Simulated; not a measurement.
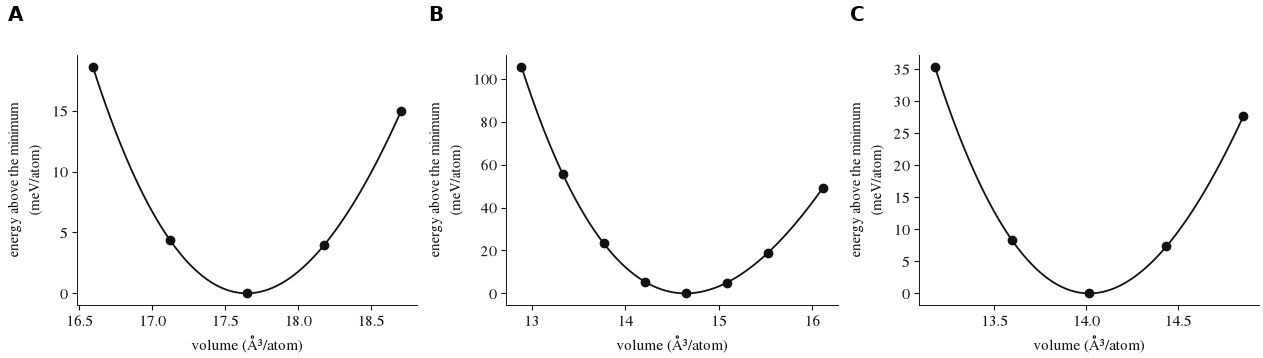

Each panel shows the energy above the minimum against volume for one of these solids: BaNi₂P₂, I4/mmm (No. 139); Ga₂Os, Fddd (No. 70); MgRh, Pm-3m (No. 221).

Computed with an electronic-structure code: third-order Birch-Murnaghan fit to density functional energies at scaled volumes of the given relaxed cell, shape and atoms relaxed at each volume (as far as symmetry leaves them free); energies count from the fitted minimum; plane waves with PAW datasets, Γ-centred k mesh. Level: PBEsol, no spin polarisation.

**Match the panels to the solids.**

A is BaNi₂P₂ (energy above the minimum from 0.0 meV/atom to 18.6 meV/atom, V0 17.65 Å³/atom, B0 84.1 GPa); B is MgRh (energy above the minimum from 0.0 meV/atom to 105.6 meV/atom, V0 14.64 Å³/atom, B0 127 GPa); C is Ga₂Os (energy above the minimum from 0.0 meV/atom to 35.3 meV/atom, V0 14.02 Å³/atom, B0 198 GPa).

For BaNi₂P₂, limits of the calculation: no spin polarisation, a magnetic state may lie lower.

For Ga₂Os, limits of the calculation: a crossing between the sampled k points may be missed.

Time and hardware: 18 of the runs behind this (inputs of 2 to 6 atoms) took 3.2 s to 2.6 min of wall time each (median 21 s), on 1 to 2 threads of various AMD EPYC and Arm Neoverse processors. The hosts were shared, so the times are rough. The program was a development build.
